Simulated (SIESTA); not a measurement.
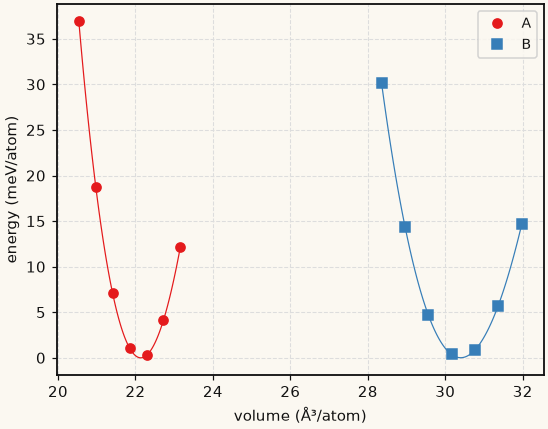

The figure compares two calculations of the energy against volume, each curve from its own zero. The first is for GdTe, space group Fm-3m (No. 225).

The cell holds 2 atoms.

Method: DFT in numerical atomic orbitals with pseudopotentials, collinear spins; energies at scaled volumes of the given cell, shape and fractions fixed, counted from the fit's minimum, third-order Birch-Murnaghan fit (SIESTA 5.4.2). Level: PBE, collinear spin.

k mesh 7×7×7; occupations Fermi–Dirac; smearing width 0.05 eV; potentials PseudoDojo 0.4 standard with PseudoDojo lanthanides (4f in the core), converted ; program settings basis DZP, mesh cutoff 800 Ry.

In the second, Te is replaced by S on all its sites, which gives GdS in the same structure. The second calculation uses k mesh 8×8×8.

Which of A and B is the second calculation, and what did the change do?

Answer. A. The equilibrium volume falls from 30.40 to 22.14 Å³/atom (−27 %) and the bulk modulus rises from 62.5 to 89.6 GPa (+43 %).

For both, limits of the calculation: mulliken charges of long orbitals; trivalent lanthanide file without f moment.

V0 and the bulk modulus come from third-order Birch–Murnaghan fits.

Of two timed runs behind this (PBE equation of state; inputs of 2 atoms), the shorter took 14 min of wall time and the longer 19 min, on one thread of Arm Neoverse V1. The hosts were shared with other jobs.
